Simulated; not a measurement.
Given this structure:

```
Al In N
1.0
     9.75651    0.00000    0.00000
     0.00000    5.61112    0.00000
     0.00000    0.00000    5.20786
Al In N
8 4 12
Direct
  0.67149 0.66350 0.49167
  0.82851 0.16350 0.49167
  0.82851 0.83650 0.99167
  0.67149 0.33650 0.99167
  0.17149 0.16350 0.49167
  0.32851 0.66350 0.49167
  0.32851 0.33650 0.99167
  0.17149 0.83650 0.99167
  0.00000 0.67783 0.48719
  0.00000 0.32217 0.98719
  0.50000 0.17783 0.48719
  0.50000 0.82217 0.98719
  0.68440 0.64900 0.85622
  0.81560 0.14900 0.85622
  0.81560 0.85100 0.35622
  0.68440 0.35100 0.35622
  0.00000 0.70003 0.90504
  0.00000 0.29997 0.40504
  0.18440 0.14900 0.85622
  0.31560 0.64900 0.85622
  0.31560 0.35100 0.35622
  0.18440 0.85100 0.35622
  0.50000 0.20003 0.90504
  0.50000 0.79997 0.40504
```

### Describe what this structure looks like.

Composition: Al₂InN₃. It belongs to space group Cmc2_1 (No. 36) and has a base-centred orthorhombic lattice. One cell contains 8 Al, 4 In, 12 N, 24 atoms in all. The polyhedra are AlN4 tetrahedra and InN4 tetrahedra; they share corners. Al sits among four N in a tetrahedral arrangement at 1.89 to 1.90 Å. Each In atom has four N in a tetrahedral arrangement at 2.16 to 2.18 Å around it. N takes two kinds of site: 8b with three Al and one In in a distorted tetrahedral arrangement (1.89 to 1.90 Å to Al, 2.16 Å to In); 4a with two Al and two In in a distorted tetrahedral arrangement (1.89 Å to Al, 2.16 to 2.18 Å to In). The bonds build a three-dimensional framework.

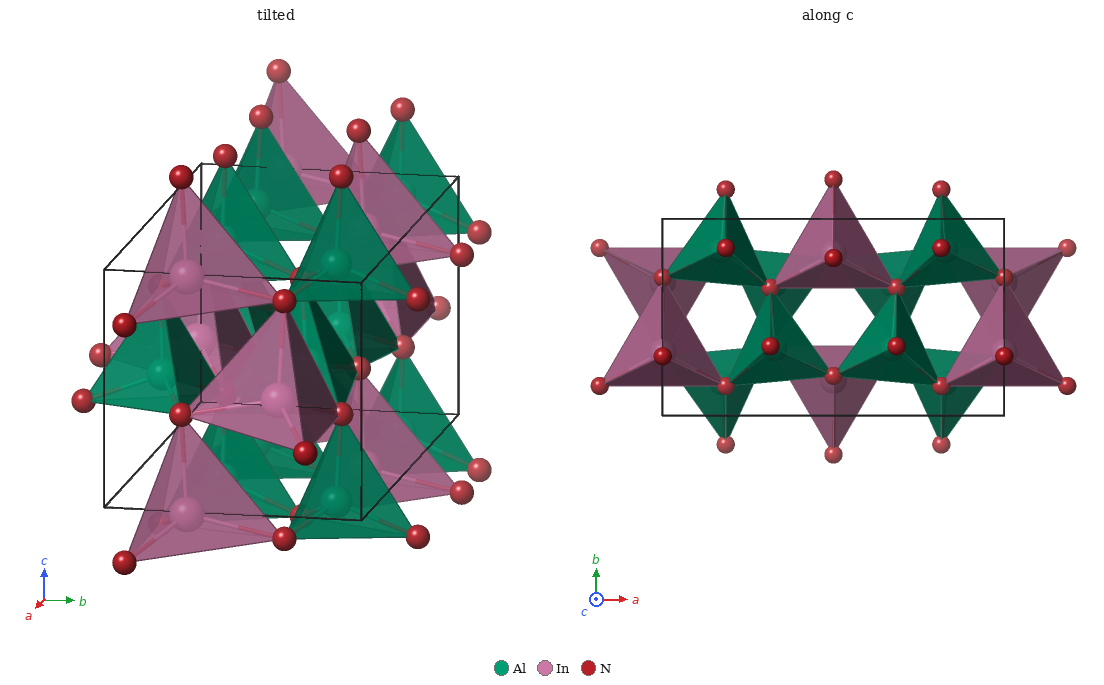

Crystal structure, polyhedral style, seen slightly off an axis and along the c axis. One conventional unit cell is framed, with atoms on its boundary repeated. Some atoms of the next cells are drawn as well.

Its origin is a structure listed in the Materials Project. The geometry was optimised with DFT PBEsol, scalar-relativistic, plane waves, PAW.

Cost: the PBEsol cell relaxation behind this (12 atoms in its input) took 27 s (wall time) on 4 threads of Intel Xeon at 2.7 GHz, with a peak memory of 0.66 GiB. Command: `dft run input.yaml --threads 4 --pin off --max-ram 12288MiB --backend cpu --events-out ev --progress --plain --runs-dir out`. The host was shared, so the time is rough. The program was a development build.
